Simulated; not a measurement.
Start from this file.

```
Zr S
1.0
     3.63502    0.00000    0.00000
    -1.81751    3.14802    0.00000
     0.00000    0.00000    5.72275
Zr S
1 2
Direct
  0.00000 0.00000 0.00000
  0.42538 0.73405 0.25525
  0.75872 0.40072 0.74475
```

Characterise the structure given above.

Answer. The stoichiometry is ZrS2. The structure is triclinic, space group P1. It is a distorted form of a primitive hexagonal structure, space group P-3m1 (No. 164) within 0.60 Å: cadmium iodide (CdI₂, 1T) type. It has 3 atoms to the cell (1 Zr, 2 S). The Zr atoms are each bonded to six S in a distorted octahedral arrangement at 2.33 to 2.80 Å. S is coordinated by three Zr in a trigonal pyramidal arrangement at 2.33 to 2.80 Å. Some metal-metal contacts may not be counted. The contacts within bonding distance build ZrS2 layers parallel to (001).

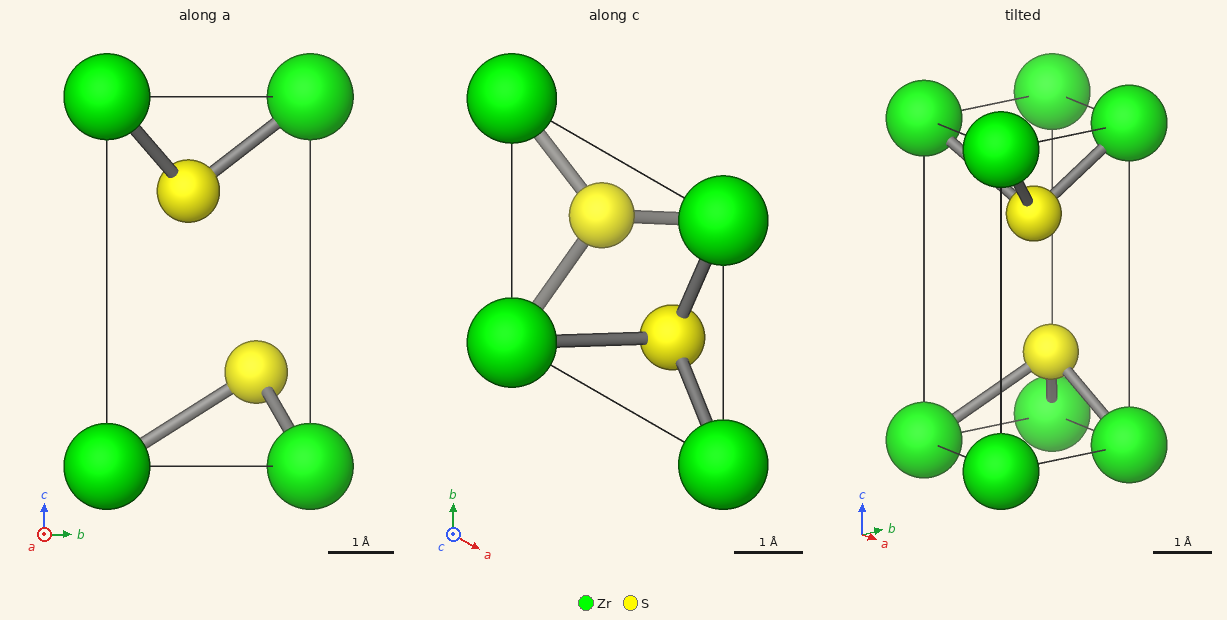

The image is a ball-and-stick drawing of a crystal, viewed along the a axis, along the c axis and slightly off an axis. The frame is the unit cell; atoms at its boundary are shown with their periodic copies. Colours: zirconium green, sulfur yellow.

Origin of the cell: a structure as deposited in the Crystallography Open Database. The cell was then strained or its atoms displaced on purpose. A calculation with the program used it as input.

At this level of theory the cell isn't at rest (force components up to 1.3 eV/Å), so its distances can differ from those at equilibrium, the more so the softer the solid.

Cost: the PBE+D3(BJ) single point behind this (3 atoms in its input) took 19 s of wall time on 2 threads of AMD EPYC 7R43 (Zen 3), with a peak memory of 0.8 GiB. The command was `dft run input.yaml --threads 2 --pin off --max-ram 5120MiB --backend cpu --events-out ev --progress --plain --runs-dir out`. The host was shared with other jobs. The program was a development build.
